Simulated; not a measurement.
## Pt: one change and its effect

System: Pt (Fm-3m, 8 atoms in the cell).
Method of run A: DFT r2SCAN, scalar-relativistic, plane waves, PAW, no spin polarisation.

The structure derives from an entry of the Crystallography Open Database. Text and figures count atoms from 1; the logs count them from 0 in places.

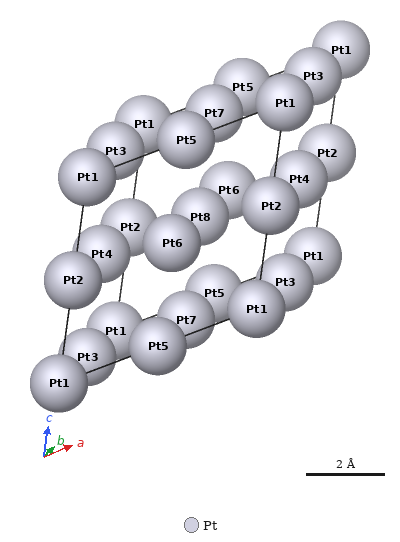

Fig. 1: The input geometry (spheres-only view of the cell of the calculation, seen slightly off an axis; atoms are numbered from 1 in the order of the input).

The input, run A:
```yaml
crystal:
  lattice:
    - [0.0, 3.9396488326, 3.9396488326]
    - [3.9396488326, 0.0, 3.9396488326]
    - [3.9396488326, 3.9396488326, 0.0]
  atoms:
    - { symbol: Pt, position: [0.0, 0.0, 0.0] }
    - { symbol: Pt, position: [0.0, 0.0, 0.5] }
    - { symbol: Pt, position: [0.0, 0.5, 0.0] }
    - { symbol: Pt, position: [0.0, 0.5, 0.5] }
    - { symbol: Pt, position: [0.5, 0.0, 0.0] }
    - { symbol: Pt, position: [0.5, 0.0, 0.5] }
    - { symbol: Pt, position: [0.5, 0.5, 0.0] }
    - { symbol: Pt, position: [0.5, 0.5, 0.5] }
basis:
  ecutwfc: 500
kpoints:
  mp_grid: { grid: [6, 6, 6] }
hamiltonian:
  xc: r2scan
scf:
  occupations: { method: gaussian, width: 0.1 }
output:
  forces: true
  stress: true
  eigenvalues: true
```

Command:
```bash
dft run input.yaml --threads 2 --pin off --max-ram 5120MiB --backend cpu --events-out ev --progress --plain --runs-dir out
```

Hardware: 2 threads of Intel Xeon (Granite Rapids), 16 GiB of memory available, shared host.

Output, shortened to warnings, some set-up lines, iterations and results (run A):
```
Basis set: ecut = 500 eV, 3119 PW (Γ), exchange–correlation on 180×180×180 points (64 copies of the dense FFT grid, shifted against one another)
Symmetry: 384 space group operations
k-points: 16 of 216
Initial density: superposition of atomic densities (neutral atoms: chi_scale 0, normalization atom), corrected by the library's trained network
[...]
SCF iter   1: F=—  HF=-100294.337513 eV  |F-HF|=—  |Δ(HF+E_count)|=         —  Δρ=1.45e-2  dr2=1.99e-1  dr2_τ=8.97e-2  ethr=1.77e-3  ⟨swp⟩=5.3  Hψ=4743  notcnv=0  defer=23
SCF iter   2: F=—  HF=-100294.362325 eV  |F-HF|=—  |Δ(HF+E_count)|=   2.48e-2  Δρ=6.86e-3  dr2=3.79e-2  dr2_τ=5.91e-3  ethr=1.38e-4  ⟨swp⟩=2.0  Hψ=2145  notcnv=0  defer=57
SCF iter   3: F=—  HF=-100294.364024 eV  |F-HF|=—  |Δ(HF+E_count)|=   1.70e-3  Δρ=1.78e-3  dr2=2.33e-3  dr2_τ=1.07e-4  ethr=2.63e-5  ⟨swp⟩=2.0  Hψ=1864  notcnv=0  defer=57
SCF iter   4: F=—  HF=-100294.365096 eV  |F-HF|=—  |Δ(HF+E_count)|=   1.07e-3  Δρ=4.09e-4  dr2=1.30e-4  dr2_τ=1.13e-5  ethr=1.61e-6  ⟨swp⟩=2.0  Hψ=1900  notcnv=0  defer=57
SCF iter   5: F=—  HF=-100294.365325 eV  |F-HF|=—  |Δ(HF+E_count)|=   2.29e-4  Δρ=1.27e-4  dr2=1.74e-5  dr2_τ=1.16e-6  ethr=9.01e-8  ⟨swp⟩=2.9  Hψ=2921  notcnv=0  defer=57
SCF iter   6: F=—  HF=-100294.365531 eV  |F-HF|=—  |Δ(HF+E_count)|=   2.06e-4  Δρ=2.73e-5  dr2=7.85e-7  dr2_τ=2.62e-7  ethr=1.21e-8  ⟨swp⟩=2.0  Hψ=1923  notcnv=0  defer=57
SCF iter   7: F=—  HF=-100294.365532 eV  |F-HF|=—  |Δ(HF+E_count)|=   2.36e-7  Δρ=1.10e-5  dr2=1.31e-7  dr2_τ=5.67e-9  ethr=6.94e-11  ⟨swp⟩=8.4  Hψ=5396  notcnv=0
SCF iter   8: F=-100294.365532 eV  HF=-100294.365532 eV  |F-HF|=2.04e-10  |Δ(HF+E_count)|=   3.86e-8  Δρ=2.40e-6  dr2=5.43e-9  dr2_τ=2.18e-10  ethr=6.94e-11  ⟨swp⟩=4.4  …
SCF 1 converged in 8 iterations: F = -100294.365532 eV  dr2 = 5.43e-9
SCF converged after 8 iterations
Free energy (F): -100294.365532 eV
Harris-Foulkes:  -100294.365532 eV  (|F-HF|=2.04e-10)
Internal energy: -100294.286275 eV  (E = F + TS)
E sigma→0 (E₀):  -100294.325903 eV
Entropy (-TS):   -0.079257 eV (-9.907 meV/atom)
Fermi energy:    22.736531 eV
--- Per-component energies (eV) ---
  E_band       = -1225.436433
  E_kinetic    = 5104.022425
  E_local      = -11872.023955  (includes V_loc(G=0)·N_el)
  E_nonlocal   = 1616.754380
  E_hartree    = 4417.952048
  E_xc         = -2001.635364
  E_vxc        = -2701.235129  (∫ρ·V_xc dr)
  E_paw        = -75839.218222  (= ΣΔE_a)
  E_vpaw       = -2381.408098  (= ΣTr[D̂ρ^β])
  E_aug_tail   = 0.001212  (compensation charges beyond the density's cutoff)
  E_vtau       = 172.540929  (kinetic-family band-sum trace: ∫τ·v_τ [+ j·A + Jᵃ·Aᵃ] dr)
  E_ewald      = -21718.286844
  E_core_change = -1.851956  (= ΣΔE_core)
  E_smearing   = -0.079257  (= −TS)
  E_closure    = 0.000000  (closes the sum)
  Σ components = -100294.365532   (vs F -100294.365532, Δ=0.00e0)
--- Forces (eV/Å), atoms counted from 1 ---
  atom   1  Pt     0.00000000    -0.00000000    -0.00000000
  atom   2  Pt     0.00000000    -0.00000000    -0.00000000
  atom   3  Pt     0.00000000     0.00000000    -0.00000000
  atom   4  Pt     0.00000000    -0.00000000    -0.00000000
  atom   5  Pt     0.00000000     0.00000000     0.00000000
  atom   6  Pt     0.00000000     0.00000000     0.00000000
  atom   7  Pt     0.00000000     0.00000000     0.00000000
  atom   8  Pt     0.00000000     0.00000000     0.00000000
  max |Σ_I F_I| component: 4.29e-28 eV/Å
--- Stress (GPa, compression-positive) ---
        0.233840      -0.000000      -0.000000
        0.000000       0.233840       0.000000
        0.000000       0.000000       0.233840
  P = ⅓ Tr σ = 0.2338 GPa (2.338 kbar)
```

Run B used a changed input.

The two runs side by side:

```tsv
quantity	run A	run B
outcome	converged	converged
free energy per atom (eV)	−12536.7957	−12536.7894
energy per atom, smearing taken to zero (eV)	−12536.7907	−12536.7839
gap on the mesh (eV)	0.00	0.00
pressure (GPa)	0.23	0.00
largest force (eV/Å)	0.000	0.000
SCF iterations	8	7
irreducible k-points	16	29
plane waves at Γ	3119	3119
wall time (shared host)	5.3 s	7.5 s
```

Which change of the input explains these differences?

The change (lines with − go, lines with + come):
```diff
-  mp_grid: { grid: [6, 6, 6] }
+  mp_grid: { grid: [8, 8, 8] }
```

The free energy of run B is 6.3 meV per atom higher, which measures how much it depends on this numerical setting. The pressure goes from 0.23 to 0.00 GPa. The SCF takes 7 iterations against 8. The irreducible k-points go from 16 to 29. On the same kind of shared host run B took about 1.4 times as long.

Output, shortened to warnings, some set-up lines, iterations and results (run B):
```
Basis set: ecut = 500 eV, 3119 PW (Γ), exchange–correlation on 180×180×180 points (64 copies of the dense FFT grid, shifted against one another)
Symmetry: 384 space group operations
k-points: 29 of 512
Initial density: superposition of atomic densities (neutral atoms: chi_scale 0, normalization atom), corrected by the library's trained network
[...]
SCF iter   1: F=—  HF=-100294.272328 eV  |F-HF|=—  |Δ(HF+E_count)|=         —  Δρ=1.32e-2  dr2=1.59e-1  dr2_τ=8.98e-2  ethr=1.77e-3  ⟨swp⟩=5.4  Hψ=8583  notcnv=0  defer=46
SCF iter   2: F=—  HF=-100294.311099 eV  |F-HF|=—  |Δ(HF+E_count)|=   3.88e-2  Δρ=6.36e-3  dr2=2.99e-2  dr2_τ=4.88e-3  ethr=1.10e-4  ⟨swp⟩=2.0  Hψ=3911  notcnv=0  defer=91
SCF iter   3: F=—  HF=-100294.313888 eV  |F-HF|=—  |Δ(HF+E_count)|=   2.79e-3  Δρ=1.67e-3  dr2=1.99e-3  dr2_τ=9.25e-5  ethr=2.07e-5  ⟨swp⟩=2.0  Hψ=3390  notcnv=0  defer=91
SCF iter   4: F=—  HF=-100294.314993 eV  |F-HF|=—  |Δ(HF+E_count)|=   1.11e-3  Δρ=3.84e-4  dr2=1.17e-4  dr2_τ=1.00e-5  ethr=1.38e-6  ⟨swp⟩=2.0  Hψ=3457  notcnv=0  defer=91
SCF iter   5: F=—  HF=-100294.315045 eV  |F-HF|=—  |Δ(HF+E_count)|=   5.20e-5  Δρ=1.15e-4  dr2=1.41e-5  dr2_τ=8.02e-7  ethr=8.14e-8  ⟨swp⟩=2.5  Hψ=4347  notcnv=0  defer=91
SCF iter   6: F=—  HF=-100294.315355 eV  |F-HF|=—  |Δ(HF+E_count)|=   3.10e-4  Δρ=2.30e-5  dr2=5.02e-7  dr2_τ=9.51e-8  ethr=9.81e-9  ⟨swp⟩=2.0  Hψ=3466  notcnv=0  defer=91
SCF iter   7: F=-100294.315356 eV  HF=-100294.315356 eV  |F-HF|=6.21e-9  |Δ(HF+E_count)|=   2.47e-7  Δρ=7.92e-6  dr2=6.49e-8  dr2_τ=2.24e-9  ethr=6.94e-11  ⟨swp⟩=8.6  Hψ=9685 …
SCF 1 converged in 7 iterations: F = -100294.315356 eV  dr2 = 6.49e-8
SCF converged after 7 iterations
Free energy (F): -100294.315356 eV
Harris-Foulkes:  -100294.315356 eV  (|F-HF|=6.21e-9)
Internal energy: -100294.226833 eV  (E = F + TS)
E sigma→0 (E₀):  -100294.271094 eV
Entropy (-TS):   -0.088523 eV (-11.065 meV/atom)
Fermi energy:    22.683633 eV
--- Per-component energies (eV) ---
  E_band       = -1228.379716
  E_kinetic    = 5102.775087
  E_local      = -11867.291994  (includes V_loc(G=0)·N_el)
  E_nonlocal   = 1615.935867
  E_hartree    = 4414.932581
  E_xc         = -2001.610940
  E_vxc        = -2701.236570  (∫ρ·V_xc dr)
  E_paw        = -75838.829845  (= ΣΔE_a)
  E_vpaw       = -2381.004933  (= ΣTr[D̂ρ^β])
  E_aug_tail   = 0.001211  (compensation charges beyond the density's cutoff)
  E_vtau       = 172.550212  (kinetic-family band-sum trace: ∫τ·v_τ [+ j·A + Jᵃ·Aᵃ] dr)
  E_ewald      = -21718.286844
  E_core_change = -1.851956  (= ΣΔE_core)
  E_smearing   = -0.088523  (= −TS)
  E_closure    = 0.000000  (closes the sum)
  Σ components = -100294.315356   (vs F -100294.315356, Δ=0.00e0)
--- Forces (eV/Å), atoms counted from 1 ---
  atom   1  Pt     0.00000000    -0.00000000    -0.00000000
  atom   2  Pt     0.00000000    -0.00000000    -0.00000000
  atom   3  Pt     0.00000000    -0.00000000    -0.00000000
  atom   4  Pt     0.00000000    -0.00000000    -0.00000000
  atom   5  Pt     0.00000000    -0.00000000     0.00000000
  atom   6  Pt     0.00000000    -0.00000000    -0.00000000
  atom   7  Pt     0.00000000    -0.00000000     0.00000000
  atom   8  Pt     0.00000000    -0.00000000    -0.00000000
  max |Σ_I F_I| component: 6.53e-28 eV/Å
--- Stress (GPa, compression-positive) ---
       -0.000395       0.000000       0.000000
       -0.000000      -0.000395      -0.000000
       -0.000000      -0.000000      -0.000395
  P = ⅓ Tr σ = -0.0004 GPa (-0.004 kbar)
```

For both runs: Spin–orbit coupling is left out, which matters for Pt.
